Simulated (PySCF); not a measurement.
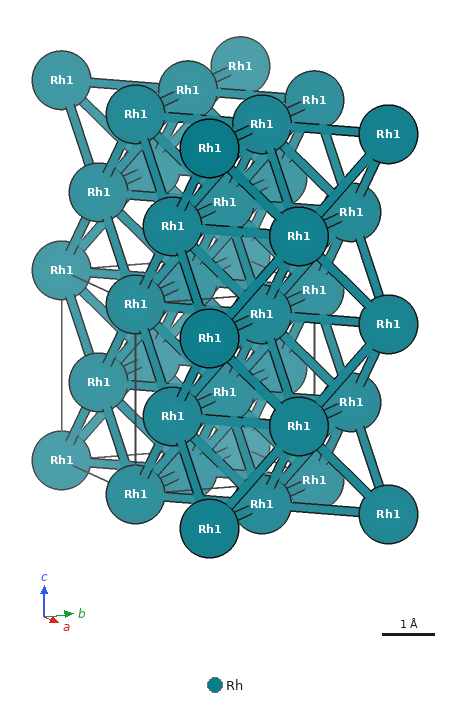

Figure 1. The input geometry (ball-and-stick view of the cell 4 times as large as that of the calculation, set on its symmetry axes, repeated 2 × 1 × 2, seen slightly off an axis; atoms are numbered from 1 in the order of the input). An atom can appear more than once, as a periodic image.

**Rh: charges calculation**

Rh (Fm-3m, 1 atom in the cell), computed with Kohn-Sham DFT of a periodic cell in Gaussian orbitals, PBE0(a), DZVP-MOLOPT-HYB/GTH-HYB (UZH), no spin polarisation (PySCF 2.14.0).

The structure derives from an entry of the Crystallography Open Database. It belongs to a series of runs on one base structure; here: exact exchange share = 0.75.

Input
```python
import json
import numpy as np
from pyscf.pbc import gto, scf, dft, df
from pyscf.pbc.tools import pyscf_ase
from ase.spacegroup import crystal

atoms = crystal(['Rh'], [[0.0, 0.0, 0.0]],
                spacegroup=225, setting=1, cellpar=[3.7957, 3.7957, 3.7957, 90.0, 90.0, 90.0], primitive_cell=True)  # Fm-3m: Rh 4a
cell = pyscf_ase.cell_from_ase(atoms)
cell.basis = 'DZVP-MOLOPT-HYB-GTH-q17'
cell.pseudo = 'GTH-HYB-q17'
cell.ke_cutoff = 151  # hartree
cell.exp_to_discard = 0.02
cell.precision = 1e-08
cell.max_memory = 5880  # MB
cell.verbose = 4
cell.build()

res = {}
kpts = cell.make_kpts([2, 2, 2])
mf = dft.KRKS(cell, kpts, xc='0.75*HF + 0.25*GGA_X_PBE, GGA_C_PBE', exxdiv='ewald')
mf = mf.density_fit()
mf.with_df._cderi = 'cderi.h5'  # three-centre integrals saved by an earlier run on this cell, basis and mesh
mf = mf.smearing(sigma=0.00183747, method='fermi')  # hartree
mf.conv_tol = 1e-07
mf.max_cycle = 60

mf.kernel()
res.update(converged=bool(mf.converged), e_tot=mf.e_tot, nelec=cell.nelectron, nao=cell.nao, mesh=list(map(int, cell.mesh)), a=cell.lattice_vectors().tolist(), coords=cell.atom_coords().tolist(),
           mo_energy=[np.real(x).tolist() for x in mf.mo_energy], mo_occ=[np.real(x).tolist() for x in mf.mo_occ])
res.update(e_free=mf.e_free, e_zero=mf.e_zero)
res.update(kpts=cell.get_scaled_kpts(kpts).tolist())
res['parts'] = {k: float(np.real(v)) for k, v in mf.scf_summary.items() if np.isscalar(v)}
json.dump(res, open('results.json', 'w'))
if not mf.converged:
    raise SystemExit('SCF not converged')

print('levels (eV)')
for i, kp in enumerate(res['kpts'][:40]):
    print('k %7.4f %7.4f %7.4f  ' % tuple(kp), ' '.join('%.3f' % (x * 27.211386) for x in res['mo_energy'][i][:14]))

# Mulliken populations
dm, s = np.asarray(mf.make_rdm1()), np.asarray(mf.get_ovlp())
sites = cell.aoslice_by_atom()[:, 2:]
tot = np.einsum('kij,kji->i', dm, s).real / len(kpts)
res['mulliken'] = [cell.atom_charge(i) - tot[a0:a1].sum() for i, (a0, a1) in enumerate(sites)]
print('Mulliken charges', np.round(res['mulliken'], 5))
res['meta_lowdin'] = mf.mulliken_meta()[1].tolist()
res['done'] = True
json.dump(res, open('results.json', 'w'))
```

Launch command:
```bash
OMP_NUM_THREADS=4 python -u run.py > log
```

Output
```
UserWarning: Electron number 17 and spin 0 are not consistent in cell

  warnings.warn('Electron number %d and spin %d are not consistent '
Discarded 0 diffused primitive functions, 0 contracted functions

PySCF version 2.14.0

[INPUT] verbose = 4
[INPUT] num. atoms = 1
[INPUT] num. electrons = 17
[INPUT] charge = 0
[INPUT] spin (= nelec alpha-beta = 2S) = 0
[INPUT] symmetry False subgroup None
[INPUT] Mole.unit = angstrom
[INPUT] Symbol           X                Y                Z      unit          X                Y                Z       unit  Magmom
[INPUT]  1 Rh     0.000000000000   0.000000000000   0.000000000000 AA    0.000000000000   0.000000000000   0.000000000000 Bohr   0.0

nuclear repulsion = -92.364136743759
number of shells = 4
number of NR pGTOs = 112
number of NR cGTOs = 26
basis = DZVP-MOLOPT-HYB-GTH-q17
ecp = {}
lattice vectors  a1 [0.000000000, 3.586416726, 3.586416726]
                 a2 [3.586416726, 0.000000000, 3.586416726]
                 a3 [3.586416726, 3.586416726, 0.000000000]
dimension = 3
low_dim_ft_type = None
Cell volume = 92.2597
exp_to_discard = 0.02
rcut = 30.033407682090854 (nimgs = [8 8 8])
precision = 1e-08
pseudo = GTH-HYB-q17
ke_cutoff = 151
    = [31 31 31] mesh (29791 PWs)

******** <class 'pyscf.pbc.scf.smearing.SmearingKRKS'> ********
method = SmearingKRKS
initial guess = minao
damping factor = 0
level_shift factor = 0
DIIS = <class 'pyscf.scf.diis.CDIIS'>
diis_start_cycle = 1
diis_space = 8
diis_damp = 0
SCF conv_tol = 1e-07
SCF conv_tol_grad = None
SCF max_cycles = 60
direct_scf = True
direct_scf_tol = 1e-13

******** PBC SCF flags ********
N kpts = 8
Exchange divergence treatment (exxdiv) = ewald
    madelung (= occupied orbital energy shift) = 0.31959908907875134
    Total energy shift due to Ewald probe charge = -1/2 * Nelec*madelung = -2.71659225717
Smearing method = fermi
DF object = <pyscf.pbc.df.df.GDF object>
XC functionals = 0.75*HF + 0.25*GGA_X_PBE, GGA_C_PBE
small_rho_cutoff = 0
radial grids:
    Treutler-Ahlrichs [JCP 102, 346 (1995); DOI:10.1063/1.469408] (M4) radial grids

becke partition: Becke, JCP 88, 2547 (1988); DOI:10.1063/1.454033
pruning grids: <function nwchem_prune>
grids dens level: 3
symmetrized grids: False
atomic radii adjust function: <function treutler_atomic_radii_adjust>
Set gradient conv threshold to 0.000316228

******** <class 'pyscf.pbc.df.rsdf_builder._RSNucBuilder'> ********
mesh = [9 9 9] (729 PWs)
ke_cutoff = 12.277168759079977
omega = 0.4320233771087513
exclude_d_aux = False
exclude_dd_block = True
j2c_eig_always = False
has_long_range = True
tot grids = 20916
cell vol = 92.2597449  sum(weights) = 92.2728316
nelec by numeric integration = 17.00013738522412
init E= -104.264931469687
    sigma = 0.00183747  Optimized mu = 0.904050927605  entropy = 0.675879958618
nelec by numeric integration = 17.000164407996273
    Total E(T) = -108.440437742409  Free energy = -108.441679651557  E0 = -108.441058696983
cycle= 1 E= -108.440437742409  delta_E= -4.18  |g|= 0.355  |ddm|= 6.43
    sigma = 0.00183747  Optimized mu = 1.03002483302  entropy = 0.56281838081
nelec by numeric integration = 17.00023226819083
    Total E(T) = -108.45942765483  Free energy = -108.46046181672  E0 = -108.459944735775
cycle= 2 E= -108.45942765483  delta_E= -0.019  |g|= 0.147  |ddm|= 1.78
    sigma = 0.00183747  Optimized mu = 0.973734647306  entropy = 0.562335144618
nelec by numeric integration = 17.000228673330827
    Total E(T) = -108.460826496777  Free energy = -108.461859770735  E0 = -108.461343133756
cycle= 3 E= -108.460826496777  delta_E= -0.0014  |g|= 0.0217  |ddm|= 1.02
    sigma = 0.00183747  Optimized mu = 0.960787966628  entropy = 0.562335142387
nelec by numeric integration = 17.000229112688224
    Total E(T) = -108.460901693829  Free energy = -108.461934967783  E0 = -108.461418330806
cycle= 4 E= -108.460901693829  delta_E= -7.52e-05  |g|= 0.00416  |ddm|= 0.168
    sigma = 0.00183747  Optimized mu = 0.960122197394  entropy = 0.562333378277
nelec by numeric integration = 17.000229219414855
    Total E(T) = -108.460905306168  Free energy = -108.461938576881  E0 = -108.461421941524
cycle= 5 E= -108.460905306168  delta_E= -3.61e-06  |g|= 0.000351  |ddm|= 0.0465
    sigma = 0.00183747  Optimized mu = 0.960357929046  entropy = 0.561196323497
nelec by numeric integration = 17.000229268911326
    Total E(T) = -108.460952105693  Free energy = -108.461983287101  E0 = -108.461467696397
cycle= 6 E= -108.460952105693  delta_E= -4.68e-05  |g|= 0.00141  |ddm|= 0.0338
    sigma = 0.00183747  Optimized mu = 0.960365019974  entropy = 0.562333029297
nelec by numeric integration = 17.00022923202287
    Total E(T) = -108.460905330677  Free energy = -108.461938600749  E0 = -108.461421965713
cycle= 7 E= -108.460905330677  delta_E= 4.68e-05  |g|= 6.48e-05  |ddm|= 0.0336
    sigma = 0.00183747  Optimized mu = 0.960350823  entropy = 0.562335141652
nelec by numeric integration = 17.00022922921132
    Total E(T) = -108.460905241755  Free energy = -108.461938515708  E0 = -108.461421878731
cycle= 8 E= -108.460905241755  delta_E= 8.89e-08  |g|= 2.57e-06  |ddm|= 0.00161
    sigma = 0.00183747  Optimized mu = 0.960351454987  entropy = 0.562333630293
```

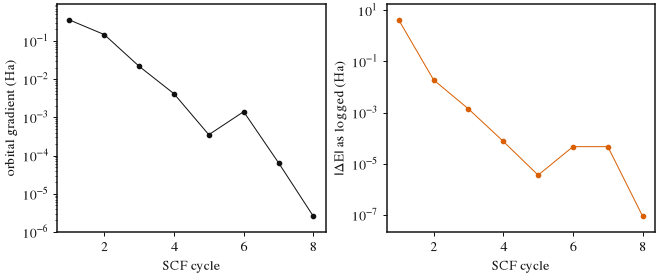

Figure 2. Convergence of the self-consistent field: orbital gradient and size of the energy change against the SCF cycle. The residual comes down, with one marked jump up, by a factor of about 4, at step 6.

```
nelec by numeric integration = 17.000229227877842
    Total E(T) = -108.460905305356  Free energy = -108.461938576531  E0 = -108.461421940943
Extra cycle  E= -108.460905305356  delta_E= -6.36e-08  |g|= 5.2e-05  |ddm|= 0.00124
converged SCF energy = -108.460905305356
levels (eV)
k  0.0000  0.0000  0.0000   -67.885 -31.587 -31.587 -31.587 11.852 17.310 17.310 17.310 18.514 18.514 43.543 50.229 50.229 50.229
k -0.0000 -0.0000  0.5000   -67.680 -32.999 -31.812 -31.812 13.684 16.363 16.363 22.009 22.009 26.188 38.150 43.460 50.391 50.391
k  0.0000  0.5000 -0.0000   -67.680 -32.999 -31.812 -31.812 13.684 16.363 16.363 22.009 22.009 26.188 38.150 43.460 50.391 50.391
k  0.0000  0.5000  0.5000   -67.621 -32.932 -32.181 -32.181 11.993 13.651 20.522 28.863 28.863 30.699 41.899 41.899 46.308 59.642
k  0.5000  0.0000  0.0000   -67.680 -32.999 -31.812 -31.812 13.684 16.363 16.363 22.009 22.009 26.188 38.150 43.460 50.391 50.391
k  0.5000  0.0000  0.5000   -67.621 -32.932 -32.181 -32.181 11.993 13.651 20.522 28.863 28.863 30.699 41.899 41.899 46.308 59.642
k  0.5000  0.5000  0.0000   -67.621 -32.932 -32.181 -32.181 11.993 13.651 20.522 28.863 28.863 30.699 41.899 41.899 46.308 59.642
k  0.5000  0.5000  0.5000   -67.680 -32.999 -31.812 -31.812 13.684 16.363 16.363 22.009 22.009 26.187 38.150 43.460 50.391 50.391
Mulliken charges [0.]
 ** Mulliken pop on meta-lowdin orthogonal AOs **
 ** Mulliken pop  **
pop of  0 Rh 4s           1.99463
pop of  0 Rh 5s           1.08913
pop of  0 Rh 6s           0.02215
pop of  0 Rh 4px          1.67091
pop of  0 Rh 4py          1.75208
pop of  0 Rh 4pz          1.75208
pop of  0 Rh 5px          0.11207
pop of  0 Rh 5py          0.28157
pop of  0 Rh 5pz          0.28157
pop of  0 Rh 4dxy         0.10202
pop of  0 Rh 4dyz         0.13718
pop of  0 Rh 4dz^2        0.10202
pop of  0 Rh 4dxz         0.13751
pop of  0 Rh 4dx2-y2      1.42108
pop of  0 Rh 5dxy         1.18420
pop of  0 Rh 5dyz         1.67678
pop of  0 Rh 5dz^2        1.18420
pop of  0 Rh 5dxz         1.67697
pop of  0 Rh 5dx2-y2      0.02212
pop of  0 Rh 4f-3         0.04376
pop of  0 Rh 4f-2         0.13935
pop of  0 Rh 4f-1         0.02918
pop of  0 Rh 4f+0         0.08850
pop of  0 Rh 4f+1         0.02918
pop of  0 Rh 4f+2         0.02598
pop of  0 Rh 4f+3         0.04376
 ** Mulliken atomic charges  **
charge of    0Rh =      0.00000
```

Results in brief

```json
{"quantity": "outcome", "value": "converged"}
{"quantity": "space group (tolerance 0.01 Å)", "value": "Fm-3m (225)"}
{"quantity": "electrons treated", "value": "17"}
{"quantity": "free energy", "value": "−2951.3997 eV"}
{"quantity": "total energy", "value": "−2951.3716 eV"}
{"quantity": "Fermi energy", "value": "26.132 eV"}
{"quantity": "gap on the k-point mesh", "value": "none (metallic)"}
{"quantity": "hardware", "value": "4 threads of Intel Xeon (Granite Rapids), 192 GiB of memory available, shared host"}
{"quantity": "wall time", "value": "26 s (CPU time 96 s)"}
{"quantity": "peak memory", "value": "0.44 GiB"}
```

Notes

Points of doubt noted for this run: coarse mesh; mesh coarse for exact exchange. The k-point mesh is coarse for a cell of this size, so the results may not be converged.
